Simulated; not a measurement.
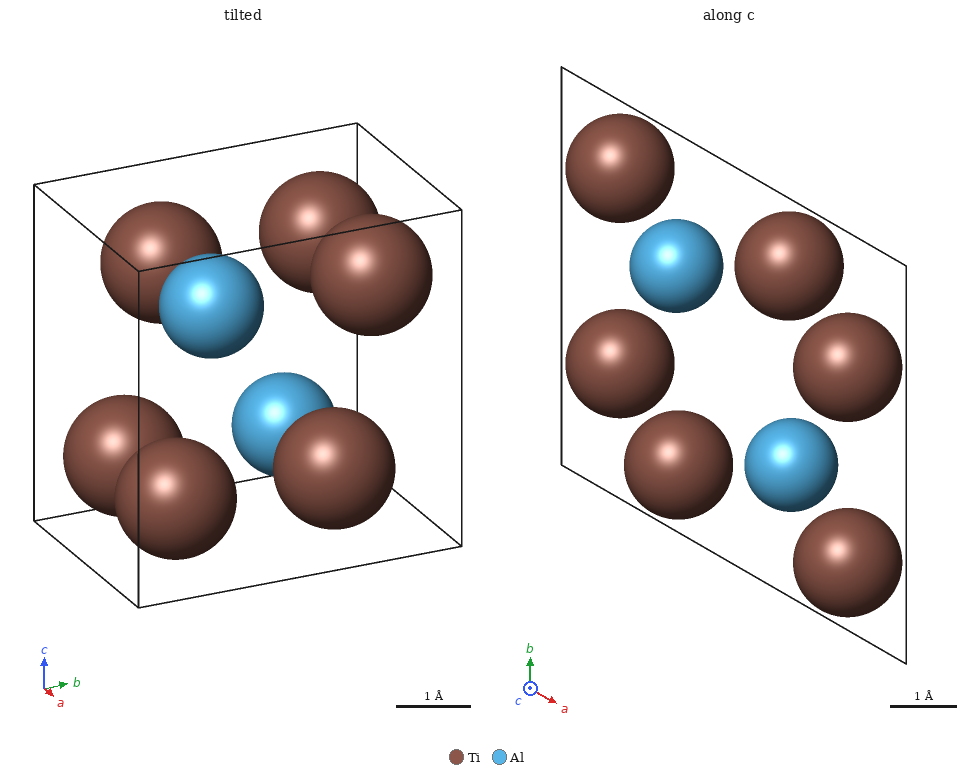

Crystal structure, spheres-only style, seen slightly off an axis and along the c axis. One conventional unit cell is framed, with atoms on its boundary repeated.

Ti₃Al, space group P6_3/mmc (No. 194), a = 6.04 Å, b = 6.04 Å, c = 4.65 Å, α = 90.00°, β = 90.00°, γ = 120.00°.

All computed values are from DFT PBE, scalar-relativistic, plane waves, PAW. Settings: a 420 eV plane-wave basis, Brillouin-zone sampling on a 12×12×8 mesh, Gaussian smearing of 0.15 eV, no spin polarisation.

Metal or not?

No gap: in this calculation bands cross the Fermi level.

State the hydrostatic pressure.

The computed pressure is -9.0 GPa (stretched: it would shrink). The stress isn't hydrostatic: its largest component is 10.6 GPa in size.

The cell started as a structure as deposited in the Crystallography Open Database. The cell was then strained or its atoms displaced on purpose. The program was used for an electronic-structure calculation on it.

At this level of theory the run's own cell isn't at rest (stretched, at -9 GPa), so its distances can differ from those at equilibrium, the more so the softer the solid.

The PBE single point behind this (8 atoms in its input) took 20 s of wall time on 2 threads of Intel Xeon at 2.7 GHz, with a peak memory of 0.77 GiB. Command: `dft run input.yaml --threads 2 --pin off --max-ram 5120MiB --backend cpu --events-out ev --progress --plain --runs-dir out`. The host was shared with other jobs. The program was a development build.
